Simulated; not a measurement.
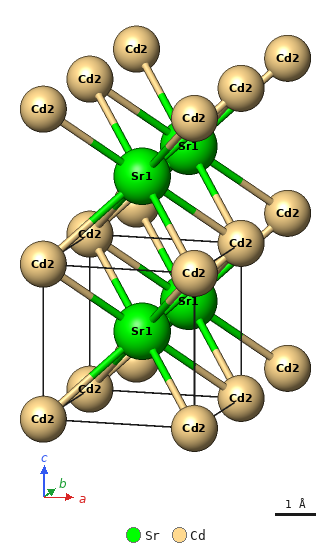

The starting point is a symmetric starting cell of SrCd. The picture is a ball-and-stick view of the cell of the calculation, repeated 1 × 2 × 2 with one cell outlined, seen slightly off an axis.

The calculation used DFT PBEsol, scalar-relativistic, plane waves, PAW. Set-up: plane-wave cutoff 420 eV; k-point mesh 10 × 10 × 10; occupations gaussian; smearing width 0.1 eV; no spin polarisation.

Change: All lengths are scaled by −1.6 % (volume −4.7 %), the atoms keeping their fractional coordinates. No relaxation follows. The starting cell wasn't computed here and needn't be at equilibrium, so the pressure needn't be due to the change alone.

Input
```yaml
crystal:
  lattice:
    - [3.93931227, 0.0, 0.0]
    - [0.0, 3.93931227, 0.0]
    - [0.0, 0.0, 3.93931227]
  atoms:
    - { symbol: Sr, position: [0.5, 0.5, 0.5] }
    - { symbol: Cd, position: [0.0, 0.0, 0.0] }
basis:
  ecutwfc: 420
kpoints:
  mp_grid: { grid: [10, 10, 10] }
hamiltonian:
  xc: pbesol
scf:
  occupations: { method: gaussian, width: 0.1 }
output:
  forces: true
  stress: true
  eigenvalues: true
```

Run as
```bash
dft run input.yaml --threads 1 --pin off --max-ram 1331MiB --backend cpu --events-out ev --progress --plain --runs-dir out
```

Q: Predict the response.

A: Near-neighbour distances before and after: Cd–Sr 3.467 → 3.412 Å. The space group stays Pm-3m (No. 221). The pressure is 0.9 GPa (not all of it need come from the change, since the unchanged cell can be under pressure at this level too). All forces vanish by symmetry.

Drawn alike, the variant:

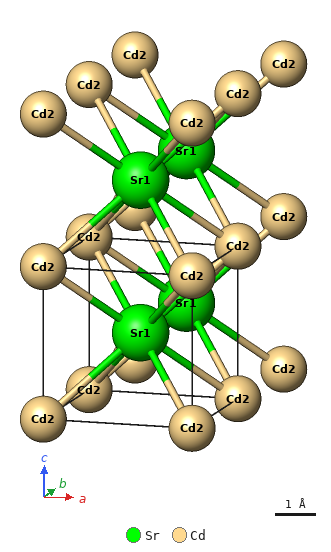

Time and hardware: the PBEsol single point behind this (2 atoms in its input) needed 3.2 s of wall time on one thread (processor not recorded). The program was a development build.
